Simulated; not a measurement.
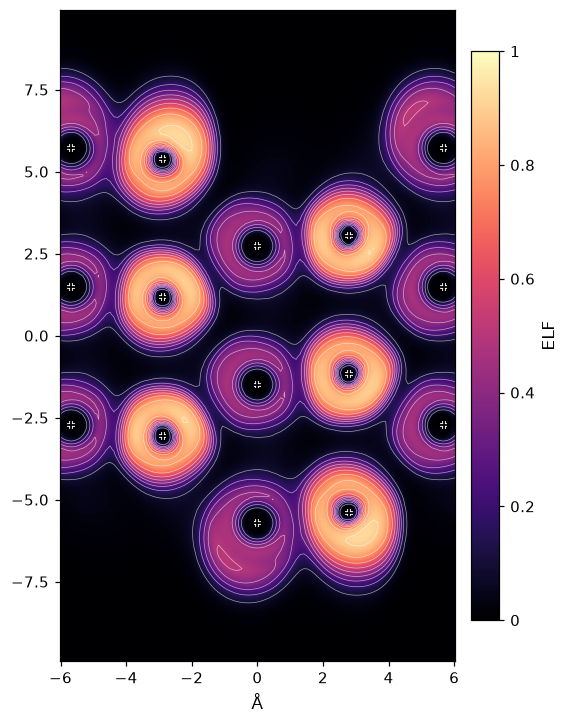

The electron localisation function on a plane through atoms (crosses mark nuclei in the plane).

Theory: DFT PBEsol, scalar-relativistic, plane waves, PAW.

Candidates:
A. SnPbS2 (slab), a = 4.06 Å, b = 11.35 Å, c = 26.43 Å, α = 90.00°, β = 90.00°, γ = 90.00°. Not relaxed (largest force component 1.7 eV/Å).
B. Si5Ge3, a = 7.79 Å, b = 7.80 Å, c = 5.51 Å, α = 90.00°, β = 90.00°, γ = 90.00°. Space group Cmm2; a generated structure, not necessarily the stable one.

Which system is this?

Candidate A: SnPbS2 on the (100) plane of the calculation cell, a cut from vacuum to vacuum, which holds Pb and S. Pb–S (2.81 Å): the ELF peaks at about 0.90 in the valence shell of S, 0.8 Å from its nucleus, and drops to about 0.25 between the two atoms.

Cost: of two timed runs behind this (inputs of 8 to 24 atoms), the shorter took 2 min of wall time and the longer 3.1 min, on 2 threads of Intel Xeon at 2.5 GHz (Skylake/Cascade Lake). The hosts were shared, and the program was a development build.
